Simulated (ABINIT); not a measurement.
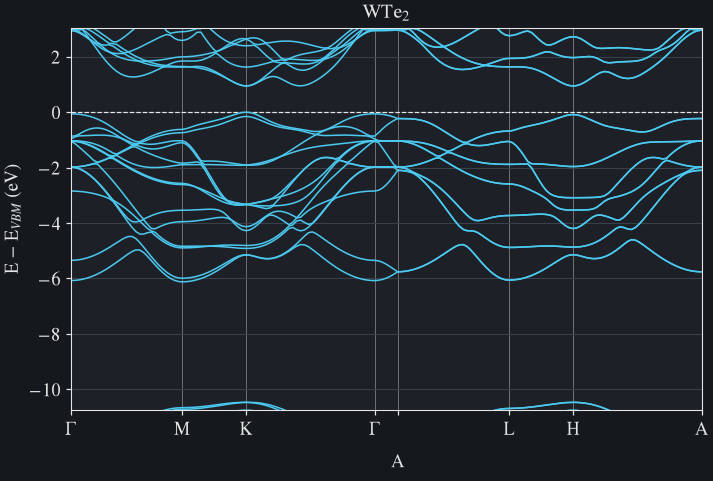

What does this figure show?

Band structure of WTe2, space group P6_3/mmc, 6 atoms in the cell (a = 3.562 Å, c = 14.847 Å (hexagonal axes)). ABINIT; PBEsol, JTH PAW PBE v2.0, no spin polarisation, no spin-orbit coupling, 9×9×2 k mesh, 435 eV cutoff. Energies are counted from the top of the valence band. The path runs straight from each named point to the next.

The bands leave a gap. The gap along this path is 0.94 eV and direct: both edges lie at K. At Γ the top valence band lies only 0.06 eV lower. The top valence level at K is a single band, not degenerate (spin aside). The next level lies only 0.15 eV lower. The top valence band spans 1.1 eV and the lowest conduction band 2.0 eV. The direct gaps are 2.32 eV at L, 2.25 eV at M and 1.03 eV at H.

The PAW data sets were made with another functional. Spin-orbit coupling is left out, which matters for W and Te. LDA, GGA and most meta-GGA functionals understate gaps. The usual form of WTe2 is orthorhombic (Td).

The PBEsol band structure behind this (6 atoms in its input) took 6.9 min of wall time on one thread of Intel Xeon 6975P-C (Granite Rapids). The command was `abinit run.abi > log 2>&1`. The host was shared, so the time is rough.
